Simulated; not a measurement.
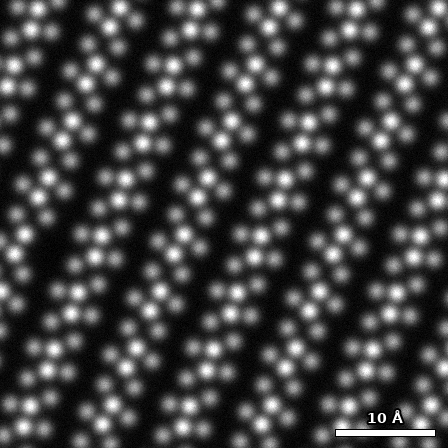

Z-contrast image of Te$_{2}$W (Pmn2_1, No. 31) along [100]. Simulation: incoherent imaging, intensity Z^1.6 per atom, probe width 1.30 Å, thin sample. The probe carries 15 % of its weight in a tail 2.5 times as wide. The display is stretched by a gamma of 0.8; percentages refer to the linear signal. Shot noise was added.

The sample is 1 repeat (3.5 Å) thick. One point defect was put into the perfect crystal, without relaxing the atoms around it. Brightness is counted from the darkest point of the image. Host structure: the geometry relaxed with the program, DFT, PAW plane waves, r2scan.

Question: Where is the defect (in Å from the left and the top edge), and what does its contrast suggest?

Answer: At about 4 Å from the left and 25 Å from the top. The column has all but vanished there, which points to a vacancy or a much lighter atom. The column holds 1 atom (Te) through the sample, and one Te atom is missing, so its peak vanishes.

Run time: the run behind this (12 atoms in its input) took 21 min of wall time on 2 threads of Arm Neoverse V1. The command was `dft run input.yaml --threads 2 --pin off --max-ram 3584MiB --backend cpu --events-out ev --progress --plain --runs-dir out`. The host was shared, and the program was a development build.
